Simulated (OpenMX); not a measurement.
## Hf: 7 runs along one coordinate

System: Hf (2 atoms in the cell).
Method: Kohn-Sham DFT of a periodic cell, PBE, OpenMX 2013 PBE set, no spin polarisation (OpenMX 3.8.5).

The 7 runs differ only in the geometry, by an even scaling of the cell at fixed fractional positions. The structure derives from an entry of the Crystallography Open Database.

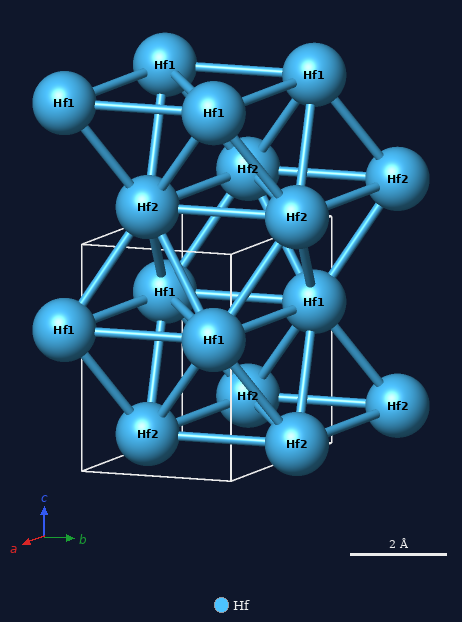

Figure 1. The structure of run 4 (ball-and-stick view of the cell of the calculation, repeated 2 × 2 × 2, seen at an oblique angle; atoms are numbered from 1 in the order of the input).

### Input of run 4
```
System.CurrrentDirectory             ./
System.Name                          Hf
DATA.PATH                            ./DFT_DATA13
level.of.stdout                      1
level.of.fileout                     0
Species.Number                       1
<Definition.of.Atomic.Species
  Hf  Hf7.0-s3p2d2f1         Hf_PBE13
Definition.of.Atomic.Species>

Atoms.Number                         2
Atoms.SpeciesAndCoordinates.Unit     FRAC
<Atoms.SpeciesAndCoordinates
    1  Hf    0.6666666667    0.3333333333    0.7500000000   6.000  6.000
    2  Hf    0.3333333333    0.6666666667    0.2500000000   6.000  6.000
Atoms.SpeciesAndCoordinates>

Atoms.UnitVectors.Unit               Ang
<Atoms.UnitVectors
     3.1967000000    0.0000000000    0.0000000000
    -1.5983500000    2.7684234083    0.0000000000
     0.0000000000    0.0000000000    5.0578000000
Atoms.UnitVectors>

scf.XcType                           GGA-PBE
scf.SpinPolarization                 off
scf.ElectronicTemperature            580.226
scf.energycutoff                     400.0
scf.maxIter                          100
scf.EigenvalueSolver                 band
scf.Kgrid                            11 11 5
scf.Mixing.Type                      rmm-diisk
scf.Init.Mixing.Weight               0.05
scf.Min.Mixing.Weight                0.001
scf.Max.Mixing.Weight                0.3
scf.Mixing.History                   25
scf.Mixing.StartPulay                8
scf.criterion                        1.0e-8
MD.Type                              nomd
```

Command:
```bash
openmx Hf.dat -nt 1 > Hf.std
```

Lattice vectors (Å) and fractional positions of run 4:
```
   3.196700    0.000000    0.000000
  -1.598350    2.768423    0.000000
   0.000000    0.000000    5.057800
Hf  0.666667  0.333333  0.750000
Hf  0.333333  0.666667  0.250000
```

Run 2 has the same physical settings and fractional positions; its lattice vectors (Å) are:
```
   3.153496    0.000000    0.000000
  -1.576748    2.731008    0.000000
   0.000000    0.000000    4.989443
```

### Results, with one run withheld

| run | volume per atom (Å³) | free energy per atom, from the lowest run given (meV) |
| --- | --- | --- |
| 1 | 21.037 | 32.77 |
| 2 | 21.485 | ? |
| 3 | 21.933 | 3.91 |
| 4 | 22.380 | 0.00 |
| 5 | 22.828 | 2.43 |
| 6 | 23.276 | 10.51 |
| 7 | 23.723 | 23.91 |

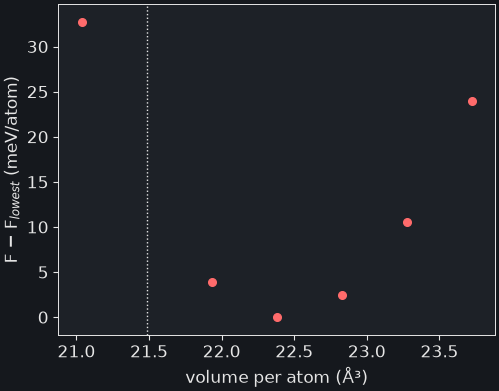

Figure 2. Free energy per atom of the runs given; the dotted line marks run 2.

Fit the runs given and predict run 2.

A cubic polynomial in V^(−2/3) (the Birch–Murnaghan form), fitted to the 6 runs given, misses them by at most 0.03 meV per atom. With x = V^(−2/3) − 0.12547 Å⁻², it reads F = 0.068455 − 597.19 x + 1.1096e+06 x² − 3.1016e+06 x³ (meV per atom). At run 2 it gives 14.61 meV per atom, and the run itself gives 14.65. The fit has its minimum at 22.428 Å³ per atom, where V d²F/dV² gives 111 GPa. Cell shape and fractional positions are held, so this is the stiffness under even scaling; the relaxed bulk modulus wasn't computed.

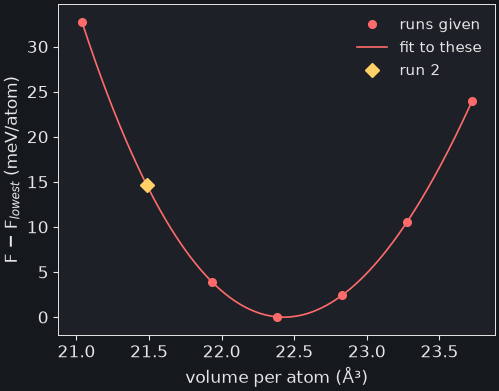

Figure 3. The fit and the withheld run.

### Some lines of the output (run 2)
```
[...]
  Cell_Volume =    289.977156079340 (Bohr^3)
        Total energy (Hartree) at MD = 1
   kloop=0
   kloop=1
   kloop=302
```

Notes: Spin–orbit coupling is left out, which matters for Hf. With a small basis of atomic orbitals these values can differ much from converged plane-wave results.

Run times: 7 timed runs behind this (PBE single point; inputs of 2 atoms) took 82 to 97 s of wall time each (median 86 s), on one thread of Arm Neoverse V2. The hosts were shared, so the times are rough.
